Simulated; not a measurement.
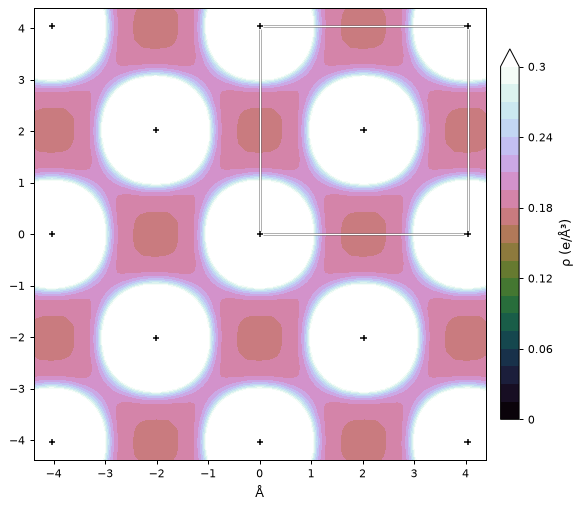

The valence pseudo-density on a plane through atoms (crosses mark nuclei in the plane).

These are results of DFT PBE+D3(BJ), scalar-relativistic, plane waves, PAW, not measurements.

Candidates:
A. Ti$_{12}$CSO (slab), a = 5.71 Å, b = 5.71 Å, c = 25.51 Å, α = 90.00°, β = 90.00°, γ = 120.00°. Computed without spin polarisation.
B. Ti, a = 4.04 Å, b = 4.04 Å, c = 4.04 Å, α = 90.00°, β = 90.00°, γ = 90.00°. Space group Fm-3m; computed without spin polarisation.
C. CaF$_{2}$ (slab), a = 7.73 Å, b = 5.47 Å, c = 21.80 Å, α = 90.00°, β = 90.00°, γ = 90.00°. Relaxed with some atoms held in place (force components of up to 1.3 eV/Å remain on those).

Which candidate gave the map?

Candidate B: Ti on the (100) plane of the conventional cell, which holds Ti. Ti–Ti (2.86 Å): ρ at the midpoint is about 0.2 e/Å³.

Time and hardware: 3 timed runs behind this took 2.9 s to 1.8 min of wall time each, on 4 threads of various Arm Neoverse and Intel Xeon processors. The hosts were shared, and the program was a development build.
